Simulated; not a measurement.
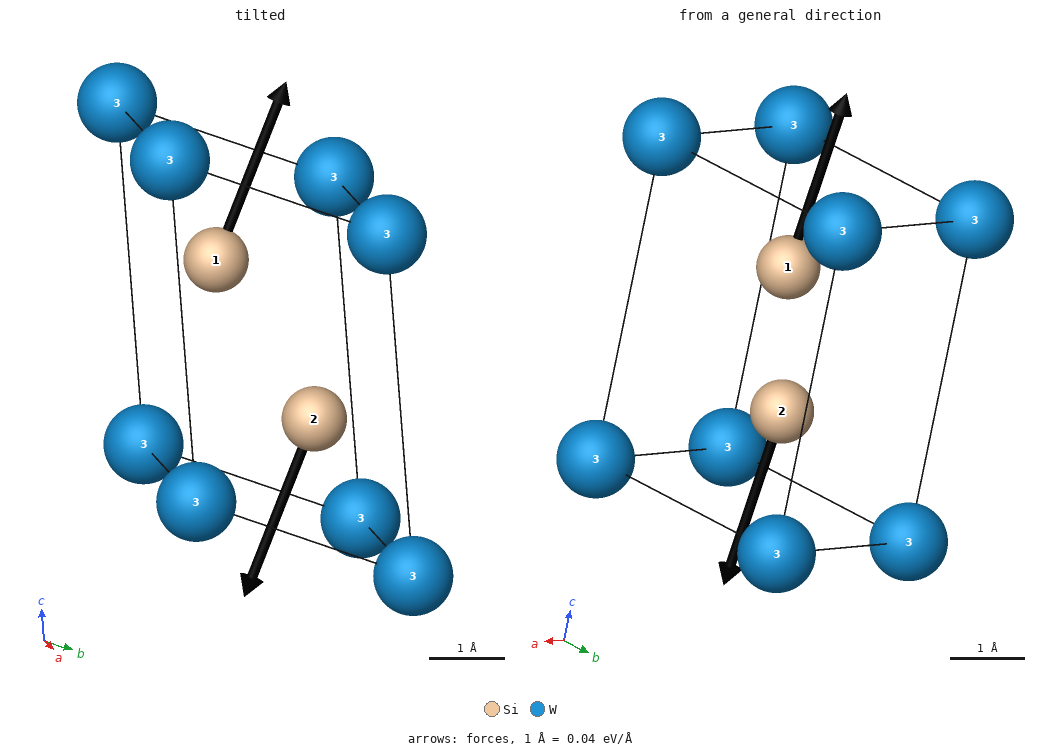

Crystal structure, spheres-only style, seen slightly off an axis and from a general direction. The lines enclose the cell (the run's own, in a reduced setting); boundary atoms appear with their images. The arrows are the computed forces on the atoms.

System: Si$_{2}$W. Calculation details: DFT PBEsol, scalar-relativistic, plane waves, PAW; plane-wave cutoff 420 eV, k-points about 0.14 Å⁻¹ apart, Gaussian smearing of 0.15 eV, no spin polarisation.

Could this be the end point of a relaxation?

No. The atoms still feel forces of up to about 0.087 eV/Å, above a usual threshold of 0.01 to 0.03 eV/Å.

Which atom has the biggest force on it?

Si1 and Si2, about 0.087 eV/Å.

The starting point was a structure as deposited in the Crystallography Open Database. The cell was then strained or its atoms displaced on purpose. It was run through an electronic-structure code as a DFT input.

Timing: the PBEsol single point behind this (3 atoms in its input) took 4.5 s of wall time on 2 threads of AMD EPYC 9R45 (Zen 5), with a peak memory of 0.66 GiB. The host was shared with other jobs. The program was a development build.
